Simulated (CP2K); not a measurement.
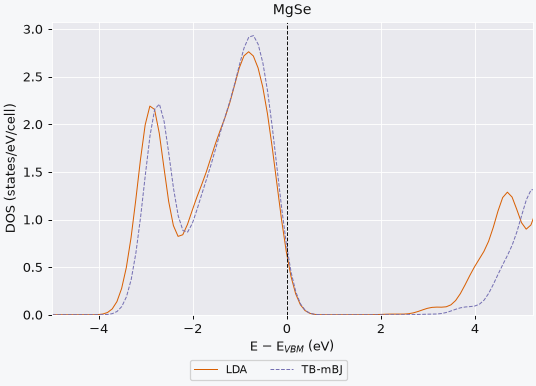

Total densities of states of zincblende MgSe, space group F-43m (No. 216), 2 atoms in the primitive cell (cubic a = 5.938 Å), by two methods on the same cell. The DOS curves are built from the levels of the k mesh with Gaussians 0.55 eV wide, which also blur the band edges; ripples of that width can come from the mesh. Each is counted from its own valence-band top.

How do the methods compare?

Answer. LDA gives a gap of 2.24 eV and TB-mBJ gives a gap of 3.01 eV.

Settings. LDA: GTH_POTENTIALS Se GTH-PADE-q6, Mg GTH-PADE-q10; TZVP-MOLOPT-PBE-GTH basis, no spin polarisation, no spin-orbit coupling, 8×8×8 k mesh, Fermi-Dirac smearing of 0.05 eV (CP2K 2026.2). TB-mBJ: POTENTIAL_UZH Se GTH-PBE-q6, Mg GTH-PBE-q10; TZVP-MOLOPT-PBE-GTH basis, no spin polarisation, no spin-orbit coupling, 8×8×8 k mesh, Fermi-Dirac smearing of 0.026 eV (CP2K 2026.2).

Gaps are the smallest over all k points computed. The basis of atomic orbitals isn't converged, which shifts gaps and empty levels. Spin-orbit coupling is left out, which matters for Se. The usual form of MgSe is rocksalt. LDA, GGA and most meta-GGA functionals understate gaps. TB-mBJ: this is a model potential without an energy functional, so only levels have meaning. TB-mBJ: the potentials were made for another functional. TB-mBJ: with pseudopotentials the parameter c of TB-mBJ lacks the core density, which can leave the gap too small.

Wall-clock times with 2 atoms in the input: TB-mBJ band structure, 35 s on 2 threads of Arm Neoverse V2; LDA band structure, 40 s on one thread of AMD EPYC 7R43 (Zen 3). Launch command of the longer: `OMP_NUM_THREADS=1 cp2k.psmp -i mgse_bands.inp -o mgse_bands.out`. Each time covers all that its run computed. The hosts were shared, so the times are rough.
